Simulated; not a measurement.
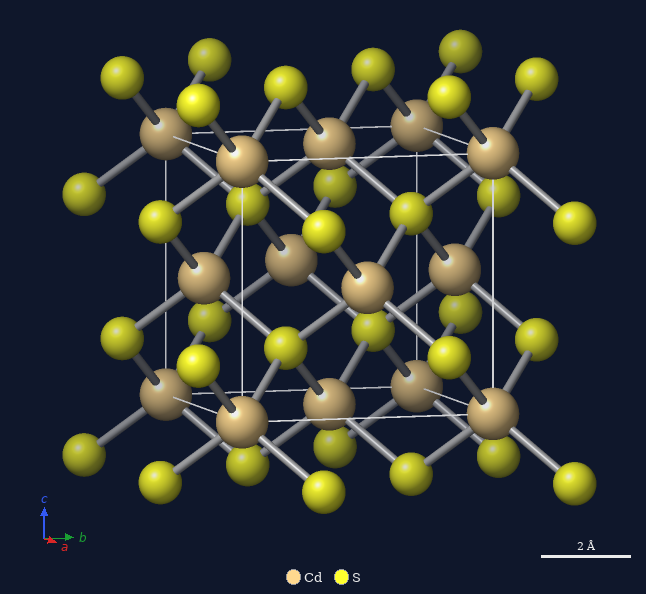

The figure gives a ball-and-stick picture of the atoms, viewed slightly off an axis. The wireframe shows the conventional unit cell. A few atoms beyond the faces are included. Cell: a = 5.93 Å, b = 5.93 Å, c = 5.93 Å, α = 90.00°, β = 90.00°, γ = 90.00°.

It goes back to a structure as deposited in the Crystallography Open Database. Earlier steps of the study, as a rule a relaxation of our own, may have changed the cell and positions, so they can lie some per cent off the listed ones. It was run through an electronic-structure code as a DFT input.

### Caption:

The formula is CdS. Space group F-43m (No. 216), lattice face-centred cubic. In terms of structure types, this is zinc blende (sphalerite type). In the cell are 4 Cd, 4 S, which makes 4 formula units. About every Cd there are four S in a tetrahedral arrangement at about 2.6 Å. Around each S lie four Cd in a tetrahedral arrangement at about 2.6 Å. The bonds build a three-dimensional framework.

All computed values are from the program, DFT r2SCAN, scalar-relativistic, plane waves, PAW. Settings: a plane-wave cutoff of 500 eV, k-points about 0.23 Å⁻¹ apart, Gaussian smearing of 0.02 eV, no spin polarisation.

### Is it conducting or gapped at this level?

A semiconductor at this level, with a gap of 1.49 eV, direct.

### How charged are the atoms, by the Bader scheme?

Cd +0.94 e; S -0.94 e.

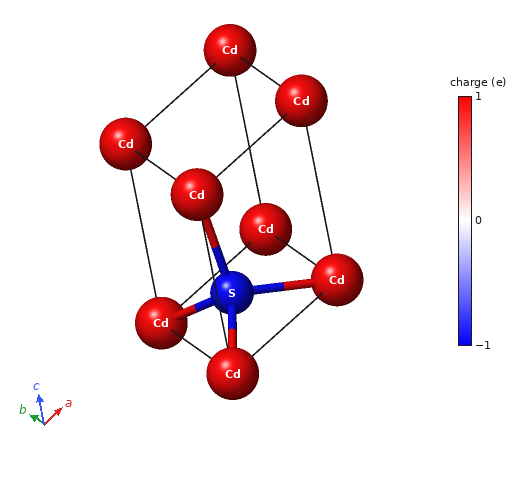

The atoms coloured by those charges. The run's cell of 2 atoms is drawn, so axes and origin can differ from the first picture.

### Is the structure in equilibrium?

No. All forces vanish to within 0.01 eV/Å. The pressure is -1.4 GPa, so the cell would contract.

Timing: a run of the r2SCAN single point behind this (2 atoms in its input) took 73 s of wall time on one thread of Intel Xeon at 2.5 GHz (Skylake/Cascade Lake), with a peak memory of 0.48 GiB. Launch command: `dft run input.yaml --threads 1 --pin off --max-ram 2560MiB --backend cpu --events-out ev --progress --plain --runs-dir out`. The host was shared with other jobs. The program was a development build.
